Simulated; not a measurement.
System: Cu₃Sn, space group Fm-3m (No. 225).

The given structure:
```
Cu Sn
1.0
     0.00000    2.97350    2.97350
     2.97350    0.00000    2.97350
     2.97350    2.97350    0.00000
Cu Sn
3 1
Cartesian
  2.9735 2.9735 2.9735
  4.4602 4.4602 4.4602
  1.4867 1.4867 1.4867
  0.0000 0.0000 0.0000
```

How it was computed, with an electronic-structure code: harmonic phonon frequencies at the zone centre with atoms at rest in the given cell, without the long-range term of polar modes, the three translations left out, imaginary frequencies are negative; plane waves with PAW datasets, Γ-centred k mesh. Level: PBEsol, no spin polarisation.

```tsv
setting	value
wave cutoff	420 eV
k mesh	12×12×12
occupations	Fermi–Dirac
smearing width	0.15 eV
pressure	8 GPa
phonon method	linear response
```

Predict the zone-centre optical phonon frequencies (the three acoustic modes are left out).

No frequency is imaginary, so the structure is stable to these displacements (zone-boundary modes weren't tested here). The highest mode lies at 211.8 cm⁻¹. The optical modes lie at 147.3 (×3), 153.7 (×3), 211.8 (×3) cm⁻¹.

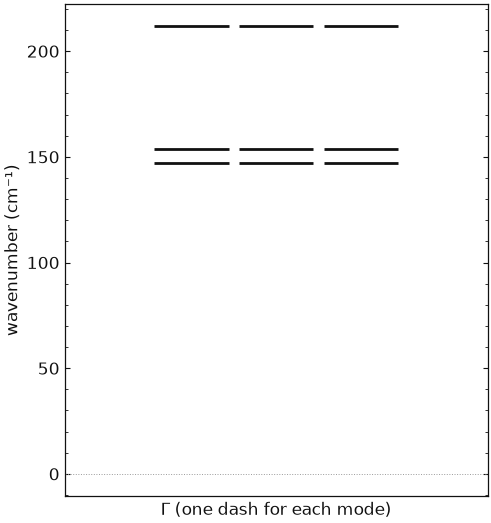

Note: metal sensitive to the k mesh.

The PBEsol phonon run behind this took 2.4 min of wall time on one thread of Intel Xeon Platinum 8488C (Sapphire Rapids), with a peak memory of 1.5 GiB. Launch command: `dft run input.yaml --threads 1 --pin off --max-ram 3072MiB --backend cpu --events-out ev --progress --plain --runs-dir out`. The host was shared with other jobs. The program was a development build.
